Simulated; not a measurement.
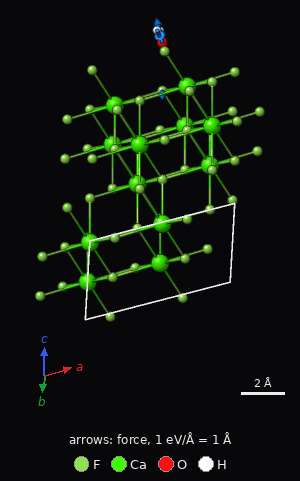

Starting geometry of a slab of composition Ca12H2OF24 (cut from the Fm-3m phase) with the computed forces as blue arrows. The picture is a ball-and-stick view of the cell of the calculation, outlined in the plane, without the vacuum (origin shifted), seen from a free direction.

Case: 1 H2O a cell, tilted, over a top F site. The slab is the (1 1 1) face of CaF2 with H2O on it. 16 atoms are held fixed.

Computed with an electronic-structure code, DFT PBE, scalar-relativistic, plane waves, PAW.

Input file:
```yaml
crystal:
  lattice:
    - [7.7929342729, 0.0, 0.0]
    - [-3.8964671365, 6.7488790504, 0.0]
    - [0.0, 0.0, 26.8340302365]
  atoms:
    - { symbol: F, position: [0.5, 0.5, 0.2981289031] }
    - { symbol: F, position: [0.5, 0.0, 0.2981289031] }
    - { symbol: F, position: [0.0, 0.5, 0.2981289031] }
    - { symbol: F, position: [0.0, 0.0, 0.2981289031] }
    - { symbol: Ca, position: [0.3333333333, 0.1666666667, 0.3277689913] }
    - { symbol: Ca, position: [0.3333333333, 0.6666666667, 0.3277689913] }
    - { symbol: Ca, position: [0.8333333333, 0.1666666667, 0.3277689913] }
    - { symbol: Ca, position: [0.8333333333, 0.6666666667, 0.3277689913] }
    - { symbol: F, position: [0.6666666667, 0.3333333333, 0.3574090795] }
    - { symbol: F, position: [0.6666666667, 0.8333333333, 0.3574090795] }
    - { symbol: F, position: [0.1666666667, 0.3333333333, 0.3574090795] }
    - { symbol: F, position: [0.1666666667, 0.8333333333, 0.3574090795] }
    - { symbol: F, position: [0.8333333333, 0.6666666667, 0.416689256] }
    - { symbol: F, position: [0.8333333333, 0.1666666667, 0.416689256] }
    - { symbol: F, position: [0.3333333333, 0.6666666667, 0.416689256] }
    - { symbol: F, position: [0.3333333333, 0.1666666667, 0.416689256] }
    - { symbol: Ca, position: [0.6666666667, 0.3333333333, 0.4462514714] }
    - { symbol: Ca, position: [0.6666666667, 0.8333333333, 0.4462514714] }
    - { symbol: Ca, position: [0.1666666667, 0.3333333333, 0.4462514714] }
    - { symbol: Ca, position: [0.1666666667, 0.8333333333, 0.4462514714] }
    - { symbol: F, position: [0.0, 0.5, 0.4761188041] }
    - { symbol: F, position: [0.0, 0.0, 0.4761188041] }
    - { symbol: F, position: [0.5, 0.5, 0.4761188041] }
    - { symbol: F, position: [0.5, 0.0, 0.4761188041] }
    - { symbol: F, position: [0.1666666667, 0.8333333333, 0.5346820602] }
    - { symbol: F, position: [0.1666666667, 0.3333333333, 0.5346820602] }
    - { symbol: F, position: [0.6666666667, 0.8333333333, 0.5346820602] }
    - { symbol: F, position: [0.6666666667, 0.3333333333, 0.5346820602] }
    - { symbol: Ca, position: [0.0, 0.5, 0.5644638874] }
    - { symbol: Ca, position: [0.0, 0.0, 0.5644638874] }
    - { symbol: Ca, position: [0.5, 0.5, 0.5644638874] }
    - { symbol: Ca, position: [0.5, 0.0, 0.5644638874] }
    - { symbol: F, position: [0.3333333333, 0.6666666667, 0.594769585] }
    - { symbol: F, position: [0.3333333333, 0.1666666667, 0.594769585] }
    - { symbol: F, position: [0.8333333333, 0.6666666667, 0.594769585] }
    - { symbol: F, position: [0.8333333333, 0.1666666667, 0.594769585] }
    - { symbol: O, position: [0.8333333333, 0.1666666667, 0.6912888174] }
    - { symbol: H, position: [0.7914583473, 0.0256254243, 0.6971470504] }
    - { symbol: H, position: [0.8180904207, 0.2156996231, 0.7240979032] }
basis:
  ecutwfc: 420
kpoints:
  mp_grid: { grid: [2, 2, 1] }
hamiltonian:
  xc: pbe
scf:
  occupations: { method: gaussian, width: 0.05 }
output:
  forces: true
  eigenvalues: true
  write_density: true
  write_potential: true
  elf: true
  volumetric_format: npy
relax:
  adjacent_minimum: "off"
  f_tol: 0.04
  max_steps: 100
  constraints: [{ sites: [0, 1, 2, 3, 4, 5, 6, 7, 8, 9, 10, 11, 12, 13, 14, 15] }]
efield:
  axis: 3
  dipole_correction: true
  ramp_width: 0.04
```

Launched with:
```bash
dft run input.yaml --threads 4 --pin off --max-ram 10240MiB --backend cpu --events-out ev --progress --plain --runs-dir out
```

### What follows when this structure is relaxed?

It isn't relaxed: the largest force vector, on O37, is 1.28 eV/Å. The final displacements have little in common with the starting forces (cosine between the two patterns −0.02). Over 28 geometry steps the energy falls by 0.615 eV per cell of the calculation. The largest force component left free by the constraints goes from 1.2 to 0.012 eV/Å. H39 moves most: 2.37 Å at 52° to the normal (−c side). Largest moves by element: H 2.37 Å, O 2.05 Å, F 0.35 Å, Ca 0.12 Å. The cell stays as it was. Near-neighbour distances that change, for instance: Ca29–O37 4.080 → 2.465 Å, Ca29–F36 2.392 → 2.801 Å, F21–Ca29 2.371 → 2.445 Å, Ca32–F33 2.392 → 2.320 Å. New near contacts form, among them: Ca29–O37 (4.08 → 2.47 Å). Among the angles between lasting bonds that change: Ca29–F36–Ca30 109.1° → 101.0°, Ca29–F36–Ca32 109.1° → 101.8°, Ca29–F26–Ca30 109.4° → 114.6°.

Limits of the set-up: the periodic images lie only 7.8 Å apart, so the values are limited by the cell's size.

Timing: the PBE relaxation behind this (39 atoms in its input) took 13 min on 4 threads of Arm Neoverse V1, with a peak memory of 4.3 GiB. The host was shared with other jobs. The program was a development build.
